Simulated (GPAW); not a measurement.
Consider MoS₂.

```
Mo S
1.0
     3.11729    0.00000    0.00000
    -1.55865    2.69965    0.00000
     0.00000    0.00000   18.20065
Mo S
3 6
Direct
  0.00000 0.00000 0.00000
  0.66667 0.33333 0.33333
  0.33333 0.66667 0.66667
  0.33333 0.66667 0.08367
  0.00000 0.00000 0.41700
  0.66667 0.33333 0.75033
  0.00000 0.00000 0.25000
  0.66667 0.33333 0.58333
  0.33333 0.66667 0.91667
```

Space group R3m; not relaxed (largest force 1.0 eV/Å); computed pressure about 3 GPa in this cell.

All numbers below come from Kohn-Sham DFT of a periodic cell, PBEsol with D3(BJ), PAW data sets made by gpaw-setup for the functional (GPAW).

Question: Predict the valence pseudo-density and electron localisation function between the atoms.

Answer: Mo–S (2.35 Å): ρ is about 0.66 e/Å³ halfway; the ELF peaks at about 0.80 in the valence shell of S, 0.9 Å from its nucleus, and is about 0.50 at the midpoint.

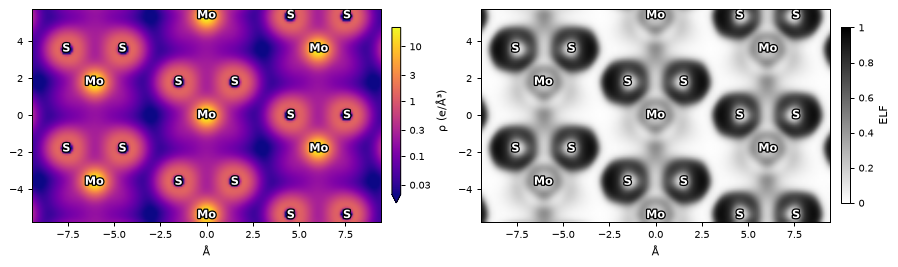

Computed valence pseudo-density and electron localisation function on the (110) plane of the conventional cell, in this order. 

Time and hardware: the GPAW run behind this (9 atoms in its input) took 4.8 min on one thread of Arm Neoverse V1. The host was shared with other jobs.
